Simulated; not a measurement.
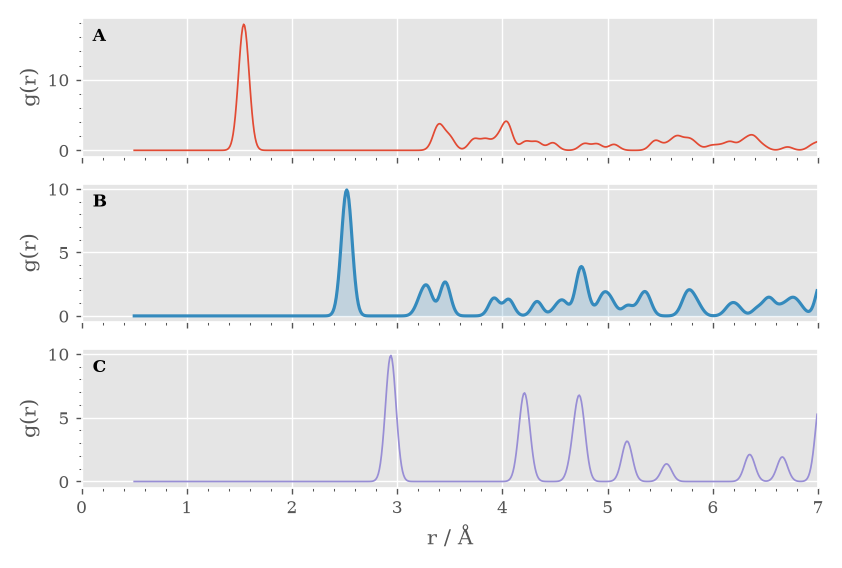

Calculated partial radial distribution functions of BeF2, each distance broadened by a Gaussian of σ = 0.05 Å. Basis of the simulation: the input geometry of an electronic-structure calculation (not necessarily at equilibrium).

```
F Be
1.0
     4.73900    0.00000    0.00000
    -2.36950    4.10409    0.00000
     0.00000    0.00000    5.18750
F Be
6 3
Direct
  0.41640 0.26710 0.21312
  0.73290 0.14930 0.54645
  0.85070 0.58360 0.87979
  0.26710 0.41640 0.78688
  0.14930 0.73290 0.45355
  0.58360 0.85070 0.12021
  0.47000 0.00000 0.33333
  0.00000 0.47000 0.66667
  0.53000 0.53000 0.00000
```

**The panels are unlabelled. Name the pair for each.**

panel A is F–Be (first distance 1.54–1.55 Å); panel B is F–F (first distance 2.51–2.53 Å); panel C is Be–Be (first distance 2.94 Å).

**Tabulate the first and second shells, merging distances less than 0.12 Å apart and averaging over sites.**

| pair | first shell (Å) | neighbours in it | second shell (Å) | neighbours in the second |
| --- | --- | --- | --- | --- |
| F–Be | 1.54–1.55 | 2 Be per F | 3.38–3.50 | 3 |
| F–F | 2.51–2.53 | 6 F per F | 3.22–3.29 | 3 |
| Be–Be | 2.94 | 4 Be per Be | 4.20–4.23 | 6 |

Timing: the calculation behind this (9 atoms in its input) needed 3 s on 2 threads of Arm Neoverse V1, with a peak memory of 0.31 GiB. The command was `dft run input.yaml --threads 2 --pin off --max-ram 5120MiB --backend cpu --events-out ev --progress --plain --runs-dir out`. The host was shared, and the program was a development build.
